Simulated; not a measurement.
# Ta: a failed or faulty run and its cure

System: Ta (Im-3m, 1 atom in the cell).
Method of the first run: DFT, LDA, plane waves, PAW.

The structure derives from an entry of the Crystallography Open Database. Text and figures count atoms from 1; the logs count them from 0 in places.

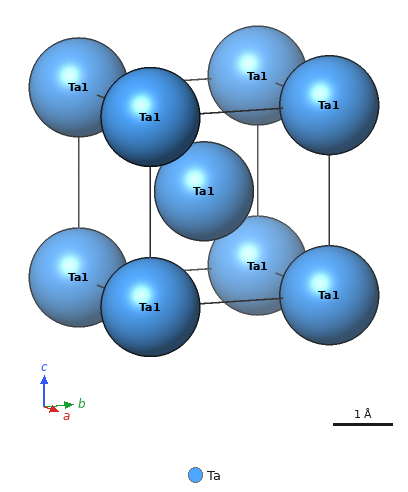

The starting structure (spheres-only view of the cell 2 times as large as that of the calculation, set on its symmetry axes, seen slightly off an axis; atoms are numbered from 1 in the order of the input). An atom can appear more than once, as a periodic image.

**The input, the first run**
```yaml
crystal:
  lattice:
    - [-1.65128, 1.65128, 1.65128]
    - [1.65128, -1.65128, 1.65128]
    - [1.65128, 1.65128, -1.65128]
  atoms:
    - { symbol: TAx, position: [0.0, 0.0, 0.0] }
hamiltonian:
  xc: lda
  pseudopotentials: { kind: paw }
kpoints:
  mp_grid: { grid: [11, 11, 11] }
scf:
  occupations: { method: fermi_dirac, width: 0.05 }
  max_iter: 60
output:
  forces: true
  stress: true
  eigenvalues: true
relax:
  f_tol: 0.01
  max_steps: 40
  cell: { stress_tol: 0.05 }
```

Launched with:
```bash
dft run input.yaml --threads 2 --pin off --max-ram 5632MiB --backend cpu --events-out ev --progress --plain --runs-dir out
```

Hardware: 2 threads of Arm Neoverse V2, 24 GiB of memory available, shared host.

**Output (the first run)**
```
Error: YAML parse error: error: line 7 column 17: `TAx` is not an element symbol (H … Og, case-exact)
 --> <input>:7:17
  |
5 |     - [1.65128, 1.65128, -1.65128]
6 |   atoms:
7 |     - { symbol: TAx, position: [0.0, 0.0, 0.0] }
  |                 ^ `TAx` is not an element symbol (H … Og, case-exact)
8 | hamiltonian:
9 |   xc: lda
  |
```

Question: Diagnose this run and give a change of the input that cures it.

Answer: This input holds a deliberate fault: an unknown element (`crystal.atoms[0].symbol`). The program refused the input: “YAML parse error: error: line 7 column 17: `TAx` is not an element symbol (H … Og, case-exact) --> <input>:7:17 | 5 | - [1.65128, 1.65128, -1.65128] 6 | atoms: 7 | - { symbol: TAx, position: [0.0, 0.0, 0.0] } | ^ `TAx` is not an element symbol (H … Og, case-exact) 8 | hamiltonian: 9 | xc: lda |”

A run of the same system that converges differs from this input as follows (lines with − go, lines with + come):
```diff
-    - { symbol: TAx, position: [0.0, 0.0, 0.0] }
+    - { symbol: Ta, position: [0.0, 0.0, 0.0] }
-  max_iter: 60
```

**Output, shortened to warnings, some set-up lines, iterations and results (the second run)**
```
Basis set: ecut = 420 eV, 369 PW (Γ)
Symmetry: 48 space group operations
k-points: 56 of 1331
Initial density: superposition of atomic densities (neutral atoms: chi_scale 0, normalization atom), corrected by the library's trained network
[...]
SCF iter   1: F=—  HF=-9682.598421 eV  |F-HF|=—  |Δ(HF+E_count)|=         —  Δρ=4.88e-3  dr2=3.01e-3  ethr=1.77e-3  ⟨swp⟩=5.8  Hψ=3568  notcnv=0
SCF iter   2: F=—  HF=-9682.597362 eV  |F-HF|=—  |Δ(HF+E_count)|=   1.06e-3  Δρ=2.08e-3  dr2=3.32e-4  ethr=2.31e-5  ⟨swp⟩=1.6  Hψ=1141  notcnv=0
SCF iter   3: F=—  HF=-9682.597357 eV  |F-HF|=—  |Δ(HF+E_count)|=   4.84e-6  Δρ=4.61e-4  dr2=1.26e-5  ethr=2.55e-6  ⟨swp⟩=1.1  Hψ=613  notcnv=0
SCF iter   4: F=—  HF=-9682.597357 eV  |F-HF|=—  |Δ(HF+E_count)|=   1.73e-7  Δρ=1.95e-5  dr2=3.26e-8  ethr=9.68e-8  ⟨swp⟩=1.1  Hψ=617  notcnv=0
SCF iter   5: F=-9682.597357 eV  HF=-9682.597357 eV  |F-HF|=5.54e-9  |Δ(HF+E_count)|=   1.42e-8  Δρ=5.39e-6  dr2=6.27e-9  ethr=2.51e-10  ⟨swp⟩=2.4  Hψ=1008  notcnv=0
[... 27 lines ...]
SCF iter   2: F=—  HF=-9682.621826 eV  |F-HF|=—  |Δ(HF+E_count)|=   2.20e-7  Δρ=2.35e-5  dr2=8.41e-9  ethr=2.81e-10  ⟨swp⟩=1.6  Hψ=669  notcnv=0
SCF iter   3: F=—  HF=-9682.621826 eV  |F-HF|=—  |Δ(HF+E_count)|=   3.43e-9  Δρ=6.14e-7  dr2=1.38e-11  ethr=6.47e-11  ⟨swp⟩=1.9  Hψ=902  notcnv=0
SCF iter   4: F=-9682.621826 eV  HF=-9682.621826 eV  |F-HF|=3.64e-12  |Δ(HF+E_count)|=  3.64e-12  Δρ=7.82e-8  dr2=2.45e-13  ethr=1.00e-12  ⟨swp⟩=5.9  Hψ=2517  notcnv=0
SCF 6 converged in 4 iterations: F = -9682.621826 eV  dr2 = 2.45e-13
relax step   6: F+E_penalty+E_count = -9682.62182572 eV  Δ(F+E_penalty+E_count) = +1.667e-4 eV  max|allowed force component| = 0.000e0 eV/Å  Δτ_max = 0.0000 Å  P = -0.015 GPa …
basis re-selected at this cell: Δ(F+E_penalty+E_count) = +1.667e-4 eV, ΔP = -0.013 GPa vs the last step (what re-selecting the basis moved, of the pressure what is left beyond the Pulay correction that the steps carried, after the strain that the cell walked since its last selection, with what the …
SCF converged after 4 iterations
Free energy (F): -9682.621826 eV
Harris-Foulkes:  -9682.621826 eV  (|F-HF|=3.64e-12)
Internal energy: -9682.614997 eV  (E = F + TS)
E sigma→0 (E₀):  -9682.618411 eV
Entropy (-TS):   -0.006829 eV (-6.829 meV/atom)
Fermi energy:    19.267381 eV
--- Per-component energies (eV) ---
  E_band       = -94.618969
  E_kinetic    = 367.945240
  E_local      = -527.732203  (includes V_loc(G=0)·N_el)
  E_nonlocal   = 21.186804
  E_hartree    = 183.614107
  E_xc         = -217.418348
  E_vxc        = -204.818458  (∫ρ·V_xc dr)
  E_paw        = -8149.212754  (= ΣΔE_a)
  E_vpaw       = -118.428697  (= ΣTr[D̂ρ^β])
  E_aug_tail   = 0.000133  (compensation charges beyond the density's cutoff)
  E_ewald      = -1361.256878
  E_core_change = 0.258903  (= ΣΔE_core)
  E_smearing   = -0.006829  (= −TS)
  E_closure    = 0.000000  (closes the sum)
  Σ components = -9682.621826   (vs F -9682.621826, Δ=0.00e0)
--- Forces (eV/Å), atoms counted from 1 ---
  atom   1  Ta     0.00000000     0.00000000    -0.00000000
  max |Σ_I F_I| component: 9.14e-32 eV/Å
--- Stress (GPa, compression-positive) ---
       -0.015328       0.000000      -0.000000
        0.000000      -0.015328      -0.000000
        0.000000      -0.000000      -0.015328
  P = ⅓ Tr σ = -0.0153 GPa (-0.153 kbar)
--- Relaxed structure (5 steps of the walk, 4 accepted, 1 SCFs on fresh bases) ---
  F+E_penalty+E_count = -9682.62182572 eV   max|allowed force component| = 0.000e0 eV/Å   (the final SCF, on the basis selected at the relaxed cell)
  cell:  # Å, volume = 17.2110 Å³
    - [-1.6264785558767594, 1.6264785558767594, 1.6264785558767594]
    - [1.6264785558767594, -1.6264785558767594, 1.6264785558767594]
    - [1.6264785558767594, 1.6264785558767594, -1.6264785558767594]
  atoms:
    - { symbol: Ta, position: [0.0, 0.0, 0.0] }
```

**The two runs side by side**

| quantity | the first run | the second run |
| --- | --- | --- |
| outcome | refused | converged |
| free energy per atom (eV) | – | −9682.6218 |
| gap on the mesh (eV) | – | 0.00 |
| pressure (GPa) | – | −0.02 |
| volume per atom (Å³) | – | 17.21 |
| largest force (eV/Å) | – | 0.000 |
| SCF iterations | – | 25 |
| irreducible k-points | – | 56 |

Notes on the second run: Spin–orbit coupling is left out, which matters for Ta.
